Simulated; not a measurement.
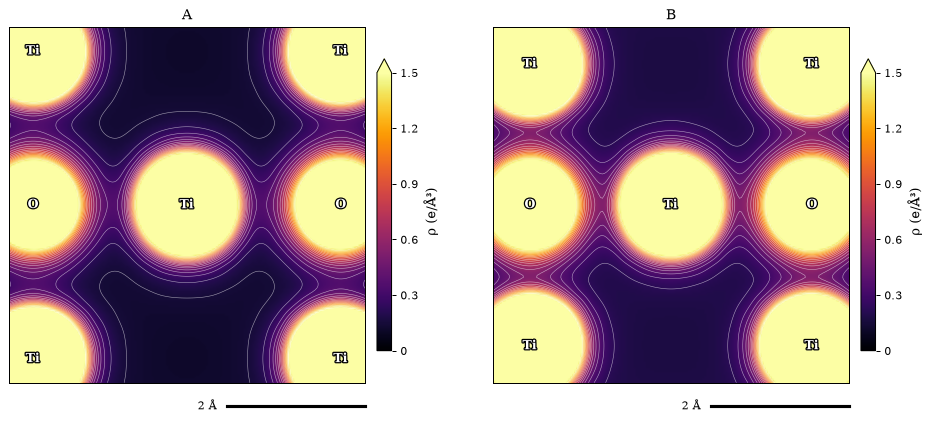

TiO. The valence electron density of two cells that differ in size, on the (010) plane of each (indices in the axes of the calculation cell), at one length scale and on one colour scale: A has 14.8 Å³ an atom and B 11.4.

Space group Pm-3m; a cell that goes back to a database of computed crystals (as listed there, or changed since), not necessarily the ambient phase.

Level of theory: DFT PBEsol, scalar-relativistic, plane waves, PAW.

The density is the valence pseudo-density of a PAW calculation; it isn't the true density close to the nuclei.

The larger cell:

```yaml
crystal:
  lattice:
    - [4.46016, 0.00000, 0.00000]
    - [0.00000, 4.46016, 0.00000]
    - [0.00000, 0.00000, 4.46016]
  atoms:
    - { symbol: Ti, position: [0.50000, 0.50000, 0.00000] }
    - { symbol: Ti, position: [0.00000, 0.50000, 0.50000] }
    - { symbol: Ti, position: [0.50000, 0.00000, 0.50000] }
    - { symbol: O, position: [0.00000, 0.50000, 0.00000] }
    - { symbol: O, position: [0.50000, 0.00000, 0.00000] }
    - { symbol: O, position: [0.00000, 0.00000, 0.50000] }
```

The smaller cell: a = 4.087 Å, b = 4.087 Å, c = 4.087 Å, α = 90.00°, β = 90.00°, γ = 90.00°.

What changes from the larger cell to the smaller?

From the larger cell to the smaller, the shortest Ti–O contact goes from 2.23 to 2.04 Å, and the density at its midpoint from 0.36 to 0.54 e/Å³; the pressure goes from −35 to −8 GPa; the largest moment (Ti) goes from 0.2 to 0.0 μB.

Of two timed runs behind this (PBEsol single point; inputs of 6 atoms), the shorter needed 3.6 min of wall time and the longer 4.5 min, on one thread of Intel Xeon at 2.5 GHz (Skylake/Cascade Lake). Launch command: `dft run input.yaml --threads 1 --pin off --max-ram 2560MiB --backend cpu --events-out ev --progress --plain --runs-dir out`. The hosts were shared with other jobs. The program was a development build.
